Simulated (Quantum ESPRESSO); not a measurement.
**SiO$_{2}$: relax calculation (part 3 of 3)**

SiO$_{2}$ (C2, 9 atoms in the cell); Kohn-Sham DFT of a periodic cell, PBE with D3(BJ) two-body, SG15 PBE 1.2 (Quantum ESPRESSO 7.5); cutoff 1197.3 eV, 2×2×2 k-mesh, fixed occupations. The structure derives from a Materials Project entry. The run did not end well. The settings of this run were made unusual or wrong on purpose.

Geometry of the input (Å; fractional positions):
```
4.9395  0.0000  0.0000
-2.4698  4.2565  0.0000
0.0000  0.0000  5.4313
Si 0.4689  0.0000  0.3333
Si 0.0000  0.4689  0.6667
Si 0.5311  0.5311  0.0000
O  0.8558  0.5866  0.8818
O  0.7308  0.1442  0.5484
O  0.4134  0.2692  0.2151
O  0.1442  0.7308  0.4516
O  0.5866  0.8558  0.1182
O  0.2692  0.4134  0.7849
```

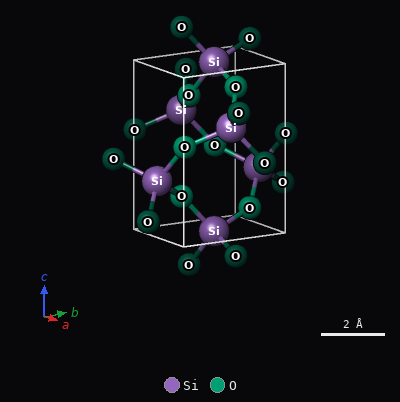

Figure 1. The input geometry (ball-and-stick view of the cell of the calculation, seen slightly off an axis; neighbours outside the cell are drawn fainter).

Log, continued
```
          total   stress  (Ry/bohr**3)                   (kbar)     P=       14.68
   0.00008479  -0.00000000   0.00000000           12.47       -0.00        0.00
   0.00000000   0.00010988  -0.00000101            0.00       16.16       -0.15
   0.00000000  -0.00000101   0.00010467            0.00       -0.15       15.40

     Energy error            =      5.3E-04 Ry
     Gradient error          =      2.9E-03 Ry/Bohr

     number of scf cycles    =   4
     number of bfgs steps    =   3

     energy             old  =    -216.3857909357 Ry
     energy             new  =    -216.3863250802 Ry

     CASE: energy            _new < energy            _old

     new trust radius        =       0.0136469957 bohr
     new conv_thr            =       0.0000000005 Ry

ATOMIC_POSITIONS (crystal)
Si               0.4687191031        0.0000000000        0.3333333333
Si               0.0000642369        0.4683643650        0.6670793242
Si               0.5316998720        0.5316356350       -0.0004126575
O                0.8608402687        0.5916165784        0.8844949137
O                0.7301110227        0.1381215722        0.5514842487
O                0.4084849917        0.2696176278        0.2178266582
O                0.1388673639        0.7303823722        0.4488400085
O                0.5919894505        0.8618784278        0.1151824179
O                0.2692236903        0.4083834216        0.7821717530

     NEW-OLD atomic charge density approx. for the potential

     Self-consistent Calculation

     iteration #  1     ecut=    88.00 Ry     beta= 0.50
     Davidson diagonalization with overlap
     ethr =  1.00E-06,  avg # of iterations =  5.0

     total energy              =    -216.38644200 Ry
     estimated scf accuracy    <       0.00014911 Ry

     iteration #  2     ecut=    88.00 Ry     beta= 0.50
     Davidson diagonalization with overlap
     ethr =  3.11E-07,  avg # of iterations =  2.0

     total energy              =    -216.38645770 Ry
     estimated scf accuracy    <       0.00001318 Ry

     iteration #  3     ecut=    88.00 Ry     beta= 0.50
     Davidson diagonalization with overlap
     ethr =  2.75E-08,  avg # of iterations =  2.0

     total energy              =    -216.38645982 Ry
     estimated scf accuracy    <       0.00000100 Ry

     iteration #  4     ecut=    88.00 Ry     beta= 0.50
     Davidson diagonalization with overlap
     ethr =  2.08E-09,  avg # of iterations =  1.8

     total energy              =    -216.38645996 Ry
     estimated scf accuracy    <       0.00000017 Ry

     iteration #  5     ecut=    88.00 Ry     beta= 0.50
     Davidson diagonalization with overlap
     ethr =  3.63E-10,  avg # of iterations =  1.7

     total energy              =    -216.38645998 Ry
     estimated scf accuracy    <          5.2E-09 Ry

     iteration #  6     ecut=    88.00 Ry     beta= 0.50
     Davidson diagonalization with overlap
     ethr =  1.08E-11,  avg # of iterations =  3.2

     total energy              =    -216.38645998 Ry
     estimated scf accuracy    <          7.1E-10 Ry

     iteration #  7     ecut=    88.00 Ry     beta= 0.50
     Davidson diagonalization with overlap
     ethr =  1.48E-12,  avg # of iterations =  2.0

     End of self-consistent calculation

          k = 0.0000 0.0000 0.0000 ( 10723 PWs)   bands (ev):

   -16.7757 -15.2843 -15.2779 -14.6475 -14.6475 -14.6209  -5.6115  -5.6080
    -2.8582  -2.8069  -2.6006  -2.5839  -0.3919  -0.3853  -0.1922   0.1033
     1.0404   1.0548   1.0633   1.4201   1.4217   1.7021   2.1512   2.1618
     8.2993  11.6864  11.7170  12.2007  12.2178  13.5004  13.8004  14.7019
    14.7649

          k = 0.0000 0.0000-0.4547 ( 10678 PWs)   bands (ev):

   -16.3177 -16.3167 -14.6706 -14.6444 -14.6347 -14.6315  -6.6773  -3.6370
    -3.6358  -3.0004  -2.9992  -2.0077  -0.1975  -0.1894  -0.0823   0.4628
     0.4704   0.7133   0.7180   1.0343   1.2076   2.1912   2.1931   2.3737
    10.2353  10.2562  11.5111  12.1135  12.1529  13.1387  13.9533  13.9767
    13.9932

          k = 0.0000-0.5802 0.0000 ( 10754 PWs)   bands (ev):

   -16.2835 -15.8268 -15.2499 -14.7105 -14.6798 -14.6676  -5.7739  -4.7708
    -3.2665  -2.8465  -2.8018  -1.9741  -0.5663  -0.3917  -0.1424   0.2613
     0.4239   0.7553   0.8610   1.3719   1.4606   1.7395   2.1885   2.4023
    10.5322  11.3180  11.9851  12.0057  12.9377  13.0300  13.5762  13.6268
    14.1658

          k = 0.0000-0.5802-0.4547 ( 10744 PWs)   bands (ev):

   -16.2220 -15.7919 -15.3448 -14.7396 -14.6849 -14.6652  -5.5991  -4.6706
    -3.8151  -2.6966  -2.4237  -2.3030  -0.6691  -0.6413   0.0542   0.4264
     0.4730   0.9602   1.2220   1.3680   1.5900   1.5907   1.8732   2.2713
    11.0852  11.6768  11.9581  12.2412  12.6357  12.8161  12.9537  13.4934
    13.8135

          k =-0.5000-0.2901 0.0000 ( 10766 PWs)   bands (ev):

   -16.2891 -15.8296 -15.2431 -14.7160 -14.6806 -14.6578  -5.7688  -4.7732
    -3.2763  -2.8422  -2.8006  -1.9765  -0.5624  -0.3889  -0.1484   0.2562
     0.4203   0.7553   0.8642   1.3797   1.4716   1.7347   2.1771   2.4042
    10.5426  11.3129  11.9602  12.0131  12.9297  13.0289  13.5859  13.6081
    14.1642

          k =-0.5000-0.2901-0.4547 ( 10752 PWs)   bands (ev):

   -16.2250 -15.7951 -15.3487 -14.7387 -14.6822 -14.6563  -5.5980  -4.6753
    -3.8133  -2.6858  -2.4266  -2.3122  -0.6668  -0.6394   0.0583   0.4172
     0.4772   0.9535   1.2229   1.3664   1.5827   1.5892   1.8725   2.2832
    11.1105  11.6649  11.9618  12.2338  12.6308  12.7848  12.9314  13.5007
    13.8066

     highest occupied, lowest unoccupied level (ev):     2.4042    8.2993

!    total energy              =    -216.38645998 Ry
     estimated scf accuracy    <          8.4E-11 Ry

     The total energy is the sum of the following terms:
     one-electron contribution =    -101.88709575 Ry
     hartree contribution      =      76.30453212 Ry
     xc contribution           =     -50.62807602 Ry
     ewald contribution        =    -140.08216444 Ry
     DFT-D3 Dispersion         =      -0.09365588 Ry

     convergence has been achieved in   7 iterations

     Forces acting on atoms (cartesian axes, Ry/au):

     atom    1 type  1   force =    -0.00192990    0.00000000    0.00000000
     atom    2 type  1   force =     0.00051310   -0.00161749    0.00020783
     atom    3 type  1   force =     0.00051310    0.00161749   -0.00020783
     atom    4 type  2   force =     0.00220583   -0.00172815   -0.00009043
     atom    5 type  2   force =    -0.00270190   -0.00110413    0.00030255
     atom    6 type  2   force =     0.00094792    0.00234437    0.00084020
     atom    7 type  2   force =     0.00094792   -0.00234437   -0.00084020
     atom    8 type  2   force =    -0.00270190    0.00110413   -0.00030255
     atom    9 type  2   force =     0.00220583    0.00172815    0.00009043

     Total force =     0.007531     Total SCF correction =     0.000015

     Computing stress (Cartesian axis) and pressure

          total   stress  (Ry/bohr**3)                   (kbar)     P=        8.61
   0.00003749   0.00000000   0.00000000            5.52        0.00        0.00
   0.00000000   0.00007391  -0.00000274            0.00       10.87       -0.40
   0.00000000  -0.00000274   0.00006420            0.00       -0.40        9.44

     Energy error            =      1.3E-04 Ry
     Gradient error          =      2.7E-03 Ry/Bohr

     number of scf cycles    =   5
     number of bfgs steps    =   4

     energy             old  =    -216.3863250802 Ry
     energy             new  =    -216.3864599793 Ry

     CASE: energy            _new < energy            _old

     new trust radius        =       0.0068272661 bohr
     new conv_thr            =       0.0000000002 Ry

ATOMIC_POSITIONS (crystal)
Si               0.4683796462        0.0000000000        0.3333333333
Si              -0.0000180592        0.4679874975        0.6670717109
Si               0.5319944434        0.5320125025       -0.0004050442
O                0.8614692766        0.5917277597        0.8847232509
O                0.7295429049        0.1374301469        0.5518127945
O                0.4084546288        0.2701317445        0.2181520339
O                0.1383228844        0.7298682555        0.4485146328
O                0.5921127580        0.8625698531        0.1148538721
O                0.2697415169        0.4082722403        0.7819434158

     NEW-OLD atomic charge density approx. for the potential

     Self-consistent Calculation

     iteration #  1     ecut=    88.00 Ry     beta= 0.50
     Davidson diagonalization with overlap
     ethr =  1.00E-06,  avg # of iterations =  4.0

     Threshold (ethr) on eigenvalues was too large:
     Diagonalizing with lowered threshold

     Davidson diagonalization with overlap
     ethr =  6.58E-08,  avg # of iterations =  1.3

     total energy              =    -216.38652703 Ry
     estimated scf accuracy    <       0.00003323 Ry

     iteration #  2     ecut=    88.00 Ry     beta= 0.50
     Davidson diagonalization with overlap
     ethr =  6.92E-08,  avg # of iterations =  1.3

     total energy              =    -216.38652915 Ry
     estimated scf accuracy    <       0.00000356 Ry

     iteration #  3     ecut=    88.00 Ry     beta= 0.50
     Davidson diagonalization with overlap
     ethr =  7.41E-09,  avg # of iterations =  2.0

     total energy              =    -216.38652972 Ry
     estimated scf accuracy    <       0.00000023 Ry

     iteration #  4     ecut=    88.00 Ry     beta= 0.50
     Davidson diagonalization with overlap
     ethr =  4.86E-10,  avg # of iterations =  1.2

     total energy              =    -216.38652975 Ry
     estimated scf accuracy    <       0.00000004 Ry

     iteration #  5     ecut=    88.00 Ry     beta= 0.50
     Davidson diagonalization with overlap
     ethr =  8.06E-11,  avg # of iterations =  2.0

     total energy              =    -216.38652975 Ry
     estimated scf accuracy    <          7.3E-10 Ry

     iteration #  6     ecut=    88.00 Ry     beta= 0.50
     Davidson diagonalization with overlap
     ethr =  1.52E-12,  avg # of iterations =  3.2

     End of self-consistent calculation

          k = 0.0000 0.0000 0.0000 ( 10723 PWs)   bands (ev):

   -16.7687 -15.2786 -15.2722 -14.6434 -14.6423 -14.6155  -5.6040  -5.6001
    -2.8508  -2.8040  -2.5939  -2.5783  -0.3887  -0.3814  -0.1850   0.1064
     1.0458   1.0603   1.0708   1.4203   1.4224   1.6959   2.1556   2.1663
     8.2927  11.6842  11.7135  12.1981  12.2174  13.4913  13.7985  14.6968
    14.7458

          k = 0.0000 0.0000-0.4547 ( 10678 PWs)   bands (ev):

   -16.3112 -16.3094 -14.6666 -14.6388 -14.6301 -14.6269  -6.6669  -3.6321
    -3.6317  -2.9921  -2.9917  -2.0043  -0.1944  -0.1871  -0.0793   0.4683
     0.4757   0.7190   0.7247   1.0421   1.2088   2.1890   2.1900   2.3757
    10.2294  10.2497  11.5156  12.1053  12.1436  13.1351  13.9399  13.9652
    13.9820

          k = 0.0000-0.5802 0.0000 ( 10754 PWs)   bands (ev):

   -16.2760 -15.8212 -15.2439 -14.7062 -14.6758 -14.6617  -5.7662  -4.7648
    -3.2617  -2.8388  -2.7958  -1.9700  -0.5627  -0.3874  -0.1402   0.2662
     0.4288   0.7568   0.8695   1.3744   1.4641   1.7447   2.1897   2.4037
    10.5265  11.3136  11.9751  11.9978  12.9432  13.0273  13.5630  13.6060
    14.1538

          k = 0.0000-0.5802-0.4547 ( 10744 PWs)   bands (ev):

   -16.2141 -15.7859 -15.3390 -14.7362 -14.6806 -14.6595  -5.5915  -4.6639
    -3.8082  -2.6895  -2.4180  -2.2980  -0.6649  -0.6384   0.0589   0.4302
     0.4801   0.9616   1.2252   1.3735   1.5897   1.5929   1.8756   2.2742
    11.0703  11.6671  11.9579  12.2406  12.6296  12.8085  12.9449  13.4888
    13.8063

          k =-0.5000-0.2901 0.0000 ( 10766 PWs)   bands (ev):

   -16.2824 -15.8224 -15.2374 -14.7118 -14.6758 -14.6532  -5.7610  -4.7665
    -3.2714  -2.8353  -2.7953  -1.9714  -0.5591  -0.3837  -0.1458   0.2610
     0.4238   0.7574   0.8722   1.3830   1.4747   1.7401   2.1781   2.4049
    10.5369  11.3074  11.9488  12.0062  12.9366  13.0286  13.5715  13.5892
    14.1526

          k =-0.5000-0.2901-0.4547 ( 10752 PWs)   bands (ev):

   -16.2179 -15.7877 -15.3432 -14.7343 -14.6781 -14.6517  -5.5903  -4.6681
    -3.8066  -2.6801  -2.4198  -2.3074  -0.6621  -0.6359   0.0624   0.4208
     0.4838   0.9566   1.2257   1.3715   1.5848   1.5878   1.8750   2.2859
    11.0958  11.6544  11.9618  12.2339  12.6233  12.7820  12.9234  13.4941
    13.7984

     highest occupied, lowest unoccupied level (ev):     2.4049    8.2927

!    total energy              =    -216.38652975 Ry
     estimated scf accuracy    <          1.5E-10 Ry

     The total energy is the sum of the following terms:
     one-electron contribution =    -101.72216573 Ry
     hartree contribution      =      76.22547674 Ry
     xc contribution           =     -50.62068029 Ry
     ewald contribution        =    -140.17549556 Ry
     DFT-D3 Dispersion         =      -0.09366492 Ry

     convergence has been achieved in   6 iterations

     Forces acting on atoms (cartesian axes, Ry/au):

     atom    1 type  1   force =    -0.00201769    0.00000000    0.00000000
     atom    2 type  1   force =     0.00132621   -0.00186031    0.00006362
     atom    3 type  1   force =     0.00132621    0.00186031   -0.00006362
     atom    4 type  2   force =     0.00076092   -0.00208115    0.00046641
     atom    5 type  2   force =    -0.00256138   -0.00007683    0.00041370
     atom    6 type  2   force =     0.00148309    0.00232055    0.00068012
     atom    7 type  2   force =     0.00148309   -0.00232055   -0.00068012
     atom    8 type  2   force =    -0.00256138    0.00007683   -0.00041370
     atom    9 type  2   force =     0.00076092    0.00208115   -0.00046641

     Total force =     0.007372     Total SCF correction =     0.000015

     Computing stress (Cartesian axis) and pressure

          total   stress  (Ry/bohr**3)                   (kbar)     P=        6.26
   0.00001935   0.00000000   0.00000000            2.85        0.00        0.00
   0.00000000   0.00005640  -0.00000104            0.00        8.30       -0.15
   0.00000000  -0.00000104   0.00005189            0.00       -0.15        7.63

     Energy error            =      7.0E-05 Ry
     Gradient error          =      2.6E-03 Ry/Bohr

     number of scf cycles    =   6
     number of bfgs steps    =   5

     energy             old  =    -216.3864599793 Ry
     energy             new  =    -216.3865297526 Ry

     CASE: energy            _new < energy            _old

     new trust radius        =       0.0075099927 bohr
     new conv_thr            =       0.0000000001 Ry

ATOMIC_POSITIONS (crystal)
Si               0.4678712502        0.0000000000        0.3333333333
Si              -0.0000700364        0.4674178486        0.6670298797
Si               0.5325121150        0.5325821514       -0.0003632130
O                0.8620128541        0.5916305834        0.8850036556
O                0.7288087074        0.1367936845        0.5521915901
O                0.4086798259        0.2708918356        0.2185046356
O                0.1377879904        0.7291081644        0.4481620311
O                0.5920150228        0.8632063155        0.1144750765
O                0.2703822706        0.4083694166        0.7816630111

     NEW-OLD atomic charge density approx. for the potential

     Self-consistent Calculation

     iteration #  1     ecut=    88.00 Ry     beta= 0.50
     Davidson diagonalization with overlap
     ethr =  1.00E-06,  avg # of iterations =  4.0

     Threshold (ethr) on eigenvalues was too large:
     Diagonalizing with lowered threshold

     Davidson diagonalization with overlap
     ethr =  7.66E-08,  avg # of iterations =  1.3

     total energy              =    -216.38661402 Ry
     estimated scf accuracy    <       0.00003880 Ry

     iteration #  2     ecut=    88.00 Ry     beta= 0.50
     Davidson diagonalization with overlap
     ethr =  8.08E-08,  avg # of iterations =  1.0

     total energy              =    -216.38661656 Ry
     estimated scf accuracy    <       0.00000435 Ry

     iteration #  3     ecut=    88.00 Ry     beta= 0.50
     Davidson diagonalization with overlap
```

What the run reported

```csv
quantity,value
outcome,stopped at the time limit
space group (tolerance 0.01 Å),C2 (5)
wall time,3.3 min
peak memory,0.17 GiB
```

Diagnosis

Some settings of this run were drawn to be unusual or wrong. The run was cut off by its time limit, so the output is incomplete. Points of doubt noted for this run: coarse mesh.

Hardware used: one thread of Arm Neoverse V1. The host was shared with other jobs.
